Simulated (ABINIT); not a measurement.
**Single-point calculation, with input and output: NiSi (part 2 of 2)**

NiSi (P2₁3, 8 atoms in the cell); Kohn-Sham DFT of a periodic cell, PBE, JTH PAW PBE v2.0, spin-polarised (ABINIT 10.8.3); cutoff 1115.67 eV, 6×6×6 k-mesh, fermi-dirac of 0.05 eV, collinear spins. The structure derives from a Materials Project entry.

Geometry of the input (Å; fractional positions):
```
4.5037  0.0000  0.0000
0.0000  4.5037  0.0000
0.0000  0.0000  4.5037
Ni 0.1495  0.1495  0.1495
Ni 0.6495  0.3505  0.8505
Ni 0.8505  0.6495  0.3505
Ni 0.3505  0.8505  0.6495
Si 0.8468  0.8468  0.8468
Si 0.3468  0.6532  0.1532
Si 0.1532  0.3468  0.6532
Si 0.6532  0.1532  0.3468
```

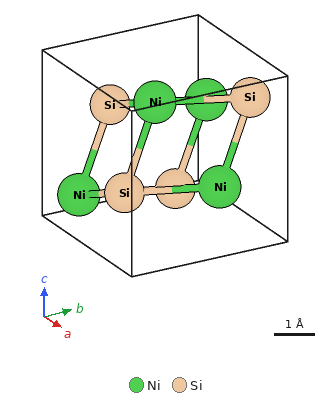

Figure 1. The input geometry (ball-and-stick view of the cell of the calculation, seen at an oblique angle). An atom can appear more than once, as a periodic image.

## Log, continued
```
--- !ResultsGS
iteration_state: {dtset: 1, }
comment   : Summary of ground state results
lattice_vectors:
- [  8.5107482,   0.0000000,   0.0000000, ]
- [  0.0000000,   8.5107482,   0.0000000, ]
- [  0.0000000,   0.0000000,   8.5107482, ]
lattice_lengths: [   8.51075,    8.51075,    8.51075, ]
lattice_angles: [ 90.000,  90.000,  90.000, ] # degrees, (23, 13, 12)
lattice_volume:   6.1645762E+02
convergence: {deltae: -2.644E-09, res2:  9.554E-10, residm:  3.664E-07, diffor: null, }
etotal    :  -6.99533935E+02
entropy   :   0.00000000E+00
fermie    :   4.58106919E-01
cartesian_stress_tensor: # hartree/bohr^3
- [ -7.05720876E-05,   0.00000000E+00,   0.00000000E+00, ]
- [  0.00000000E+00,  -7.05720876E-05,   0.00000000E+00, ]
- [  0.00000000E+00,   0.00000000E+00,  -7.05720876E-05, ]
pressure_GPa:   2.0763E+00
xred      :
- [  1.4950E-01,   1.4950E-01,   1.4950E-01, Ni]
- [  6.4950E-01,   3.5050E-01,   8.5050E-01, Ni]
- [  8.5050E-01,   6.4950E-01,   3.5050E-01, Ni]
- [  3.5050E-01,   8.5050E-01,   6.4950E-01, Ni]
- [  8.4683E-01,   8.4683E-01,   8.4683E-01, Si]
- [  3.4683E-01,   6.5317E-01,   1.5317E-01, Si]
- [  1.5317E-01,   3.4683E-01,   6.5317E-01, Si]
- [  6.5317E-01,   1.5317E-01,   3.4683E-01, Si]
cartesian_forces: # hartree/bohr
- [ -2.87975987E-04,  -2.87975987E-04,  -2.87975987E-04, ]
- [ -2.87975987E-04,   2.87975987E-04,   2.87975987E-04, ]
- [  2.87975987E-04,  -2.87975987E-04,   2.87975987E-04, ]
- [  2.87975987E-04,   2.87975987E-04,  -2.87975987E-04, ]
- [ -2.30744253E-04,  -2.30744253E-04,  -2.30744253E-04, ]
- [ -2.30744253E-04,   2.30744253E-04,   2.30744253E-04, ]
- [  2.30744253E-04,  -2.30744253E-04,   2.30744253E-04, ]
- [  2.30744253E-04,   2.30744253E-04,  -2.30744253E-04, ]
force_length_stats: {min:   3.99660769E-04, max:   4.98789041E-04, mean:   4.49224905E-04, }
...

 Integrated electronic and magnetization densities in atomic spheres:
 ------------------------------------------------------------------------------------------------------------
 Radius=ratsph(iatom), smearing ratsm=  0.0000. Diff(up-dn)=approximate z local magnetic moment.
    Atom    Radius    up_density   dn_density  Total(up+dn)  Diff(up-dn)
    1 Ni   1.81432     7.961207     7.961207     15.922413     0.000000
    2 Ni   1.81432     7.961207     7.961207     15.922413     0.000000
    3 Ni   1.81432     7.961207     7.961207     15.922413     0.000000
    4 Ni   1.81432     7.961207     7.961207     15.922413     0.000000
    5 Si   1.90945     0.761806     0.761806      1.523612    -0.000000
    6 Si   1.90945     0.761806     0.761806      1.523612    -0.000000
    7 Si   1.90945     0.761806     0.761806      1.523612    -0.000000
    8 Si   1.90945     0.761806     0.761806      1.523612    -0.000000
 ------------------------------------------------------------------------------------------------------------
  Sum:                34.892051    34.892051     69.784102    -0.000000
 Total magnetization (from the atomic spheres):               -0.000000
 Total magnetization (exact up - dn):                         -0.000000

================================================================================

 ----iterations are completed or convergence reached----

 Mean square residual over all n,k,spin=   63.618E-11; max=  36.639E-08
 reduced coordinates (array xred) for    8 atoms
       0.149504000005      0.149504000005      0.149504000005
       0.649504000005      0.350495999995      0.850495999995
       0.850495999995      0.649504000005      0.350495999995
       0.350495999995      0.850495999995      0.649504000005
       0.846829999996      0.846829999996      0.846829999996
       0.346829999996      0.653170000004      0.153170000004
       0.153170000004      0.346829999996      0.653170000004
       0.653170000004      0.153170000004      0.346829999996
 rms dE/dt=  2.2207E-03; max dE/dt=  2.4509E-03; dE/dt below (all hartree)
    1       0.002450891118      0.002450891118      0.002450891118
    2       0.002450891118     -0.002450891118     -0.002450891118
    3      -0.002450891118      0.002450891118     -0.002450891118
    4      -0.002450891118     -0.002450891118      0.002450891118
    5       0.001963806237      0.001963806237      0.001963806237
    6       0.001963806237     -0.001963806237     -0.001963806237
    7      -0.001963806237      0.001963806237     -0.001963806237
    8      -0.001963806237     -0.001963806237      0.001963806237

 cartesian coordinates (angstrom) at end:
    1      0.67332026780000     0.67332026780000     0.67332026780000
    2      2.92516726780000     1.57852673220000     3.83037373220000
    3      3.83037373220000     2.92516726780000     1.57852673220000
    4      1.57852673220000     3.83037373220000     2.92516726780000
    5      3.81386319000000     3.81386319000000     3.81386319000000
    6      1.56201619000000     2.94167781000000     0.68983081000000
    7      0.68983081000000     1.56201619000000     2.94167781000000
    8      2.94167781000000     0.68983081000000     1.56201619000000

 cartesian forces (hartree/bohr) at end:
    1     -0.00028797598708    -0.00028797598708    -0.00028797598708
    2     -0.00028797598708     0.00028797598708     0.00028797598708
    3      0.00028797598708    -0.00028797598708     0.00028797598708
    4      0.00028797598708     0.00028797598708    -0.00028797598708
    5     -0.00023074425271    -0.00023074425271    -0.00023074425271
    6     -0.00023074425271     0.00023074425271     0.00023074425271
    7      0.00023074425271    -0.00023074425271     0.00023074425271
    8      0.00023074425271     0.00023074425271    -0.00023074425271
 frms,max,avg= 2.6093398E-04 2.8797599E-04   0.000E+00  0.000E+00  0.000E+00 h/b

 cartesian forces (eV/Angstrom) at end:
    1     -0.01480832064916    -0.01480832064916    -0.01480832064916
    2     -0.01480832064916     0.01480832064916     0.01480832064916
    3      0.01480832064916    -0.01480832064916     0.01480832064916
    4      0.01480832064916     0.01480832064916    -0.01480832064916
    5     -0.01186534654071    -0.01186534654071    -0.01186534654071
    6     -0.01186534654071     0.01186534654071     0.01186534654071
    7      0.01186534654071    -0.01186534654071     0.01186534654071
    8      0.01186534654071     0.01186534654071    -0.01186534654071
 frms,max,avg= 1.3417765E-02 1.4808321E-02   0.000E+00  0.000E+00  0.000E+00 e/A
 length scales=  8.510748214894  8.510748214894  8.510748214894 bohr
              =  4.503694000000  4.503694000000  4.503694000000 angstroms
 Fermi (or HOMO) energy (hartree) =   0.45811   Average Vxc (hartree)=  -0.46403
 Magnetization (Bohr magneton)=  9.02106905E-08
 Total spin up =  4.40000000E+01   Total spin down =  4.40000000E+01
 Eigenvalues (hartree) for nkpt=  24  k points, SPIN UP:
 kpt#   1, nband= 54, wtk=  0.00463, kpt=  0.0000  0.0000  0.0000 (reduced coord)
  -3.37028   -3.37010   -3.37010   -3.37010   -1.91899   -1.91899   -1.91899   -1.91828
  -1.91407   -1.91407   -1.91407   -1.91340   -1.91340   -1.91314   -1.91314   -1.91314
  -0.06444    0.13453    0.13453    0.13453    0.22737    0.22737    0.22737    0.28779
   0.28779    0.28779    0.30984    0.31109    0.31109    0.32232    0.32232    0.32232
   0.33645    0.33645    0.33645    0.37389    0.37389    0.37389    0.37703    0.37703
   0.40030    0.40030    0.40030    0.49427    0.49427    0.49427    0.50965    0.50965
   0.53292    0.53292    0.53292    0.58542    0.62707    0.62707
      occupation numbers for kpt#   1
   1.00000    1.00000    1.00000    1.00000    1.00000    1.00000    1.00000    1.00000
   1.00000    1.00000    1.00000    1.00000    1.00000    1.00000    1.00000    1.00000
   1.00000    1.00000    1.00000    1.00000    1.00000    1.00000    1.00000    1.00000
   1.00000    1.00000    1.00000    1.00000    1.00000    1.00000    1.00000    1.00000
   1.00000    1.00000    1.00000    1.00000    1.00000    1.00000    1.00000    1.00000
   1.00000    1.00000    1.00000    0.00000    0.00000    0.00000    0.00000    0.00000
   0.00000    0.00000    0.00000    0.00000    0.00000    0.00000
 prteigrs : prtvol=0 or 1, do not print more k-points.

 Eigenvalues (hartree) for nkpt=  24  k points, SPIN DOWN:
 kpt#   1, nband= 54, wtk=  0.00463, kpt=  0.0000  0.0000  0.0000 (reduced coord)
  -3.37028   -3.37010   -3.37010   -3.37010   -1.91899   -1.91899   -1.91899   -1.91828
  -1.91407   -1.91407   -1.91407   -1.91340   -1.91340   -1.91314   -1.91314   -1.91314
  -0.06444    0.13453    0.13453    0.13453    0.22737    0.22737    0.22737    0.28779
   0.28779    0.28779    0.30984    0.31109    0.31109    0.32232    0.32232    0.32232
   0.33645    0.33645    0.33645    0.37389    0.37389    0.37389    0.37703    0.37703
   0.40030    0.40030    0.40030    0.49427    0.49427    0.49427    0.50965    0.50965
   0.53292    0.53292    0.53292    0.58542    0.62707    0.62707
      occupation numbers for kpt#   1
   1.00000    1.00000    1.00000    1.00000    1.00000    1.00000    1.00000    1.00000
   1.00000    1.00000    1.00000    1.00000    1.00000    1.00000    1.00000    1.00000
   1.00000    1.00000    1.00000    1.00000    1.00000    1.00000    1.00000    1.00000
   1.00000    1.00000    1.00000    1.00000    1.00000    1.00000    1.00000    1.00000
   1.00000    1.00000    1.00000    1.00000    1.00000    1.00000    1.00000    1.00000
   1.00000    1.00000    1.00000    0.00000    0.00000    0.00000    0.00000    0.00000
   0.00000    0.00000    0.00000    0.00000    0.00000    0.00000
 prteigrs : prtvol=0 or 1, do not print more k-points.

--- !EnergyTerms
iteration_state     : {dtset: 1, }
comment             : Components of total free energy in Hartree
kinetic             :  1.22769519371008E+02
hartree             :  2.21928154394056E+02
xc                  : -3.66160127552385E+01
Ewald energy        : -3.99291337006231E+02
psp_core            :  1.52598231248648E+01
local_psp           : -6.07400479057455E+02
PAW spherical_terms : -1.61827199892760E+01
internal            : -6.99533051918272E+02
'-kT*entropy'       : -8.75740531593926E-04
total_energy        : -6.99533927658803E+02
total_energy_eV     : -1.90352878976918E+04
...

--- !EnergyTermsDC
iteration_state     : {dtset: 1, }
comment             : '"Double-counting" decomposition of free energy'
band_energy         : -5.64286586074730E+01
Ewald energy        : -3.99291337006231E+02
psp_core            :  1.52598231248648E+01
xc_dc               : -2.16496639848514E+02
PAW spherical_terms : -4.25762466061797E+01
internal            : -6.99533058943533E+02
'-kT*entropy'       : -8.75740531593926E-04
total_energy_dc     : -6.99533934684065E+02
total_energy_dc_eV  : -1.90352880888589E+04
...

--- !EnergyTermsWithPAWCore
iteration_state     : {dtset: 1, }
comment             : 'Components of total free energy, including PAW core contributions'
Total energy        : -7.24344075462767E+03
Total energy DC     : -7.24344076165293E+03
Total energy (eV)   : -1.97104064124054E+05
Total energy DC (eV): -1.97104064315221E+05
...

 Cartesian components of stress tensor (hartree/bohr^3)
  sigma(1 1)= -7.05720876E-05  sigma(3 2)=  0.00000000E+00
  sigma(2 2)= -7.05720876E-05  sigma(3 1)=  0.00000000E+00
  sigma(3 3)= -7.05720876E-05  sigma(2 1)=  0.00000000E+00

-Cartesian components of stress tensor (GPa)         [Pressure=  2.0763E+00 GPa]
- sigma(1 1)= -2.07630250E+00  sigma(3 2)=  0.00000000E+00
- sigma(2 2)= -2.07630250E+00  sigma(3 1)=  0.00000000E+00
- sigma(3 3)= -2.07630250E+00  sigma(2 1)=  0.00000000E+00

== END DATASET(S) ==============================================================
================================================================================

 -outvars: echo values of variables after computation  --------
            acell      8.5107482149E+00  8.5107482149E+00  8.5107482149E+00 Bohr
           etotal     -6.9953393468E+02
            fcart     -2.8797598708E-04 -2.8797598708E-04 -2.8797598708E-04
                      -2.8797598708E-04  2.8797598708E-04  2.8797598708E-04
                       2.8797598708E-04 -2.8797598708E-04  2.8797598708E-04
                       2.8797598708E-04  2.8797598708E-04 -2.8797598708E-04
                      -2.3074425271E-04 -2.3074425271E-04 -2.3074425271E-04
                      -2.3074425271E-04  2.3074425271E-04  2.3074425271E-04
                       2.3074425271E-04 -2.3074425271E-04  2.3074425271E-04
                       2.3074425271E-04  2.3074425271E-04 -2.3074425271E-04
           strten     -7.0572087600E-05 -7.0572087600E-05 -7.0572087600E-05
                       0.0000000000E+00  0.0000000000E+00  0.0000000000E+00
           xangst      6.7332026780E-01  6.7332026780E-01  6.7332026780E-01
                       2.9251672678E+00  1.5785267322E+00  3.8303737322E+00
                       3.8303737322E+00  2.9251672678E+00  1.5785267322E+00
                       1.5785267322E+00  3.8303737322E+00  2.9251672678E+00
                       3.8138631900E+00  3.8138631900E+00  3.8138631900E+00
                       1.5620161900E+00  2.9416778100E+00  6.8983081000E-01
                       6.8983081000E-01  1.5620161900E+00  2.9416778100E+00
                       2.9416778100E+00  6.8983081000E-01  1.5620161900E+00
             xred      1.4950400001E-01  1.4950400001E-01  1.4950400001E-01
                       6.4950400001E-01  3.5049599999E-01  8.5049599999E-01
                       8.5049599999E-01  6.4950400001E-01  3.5049599999E-01
                       3.5049599999E-01  8.5049599999E-01  6.4950400001E-01
                       8.4683000000E-01  8.4683000000E-01  8.4683000000E-01
                       3.4683000000E-01  6.5317000000E-01  1.5317000000E-01
                       1.5317000000E-01  3.4683000000E-01  6.5317000000E-01
                       6.5317000000E-01  1.5317000000E-01  3.4683000000E-01
 Calculation completed.
```

Time and hardware: the PBE single point behind this (8 atoms in its input) took 9 min of wall time on 4 MPI ranks of Arm Neoverse V1. Command: `mpirun --bind-to none -np 4 abinit run.abi > log 2>&1`. The host was shared with other jobs.
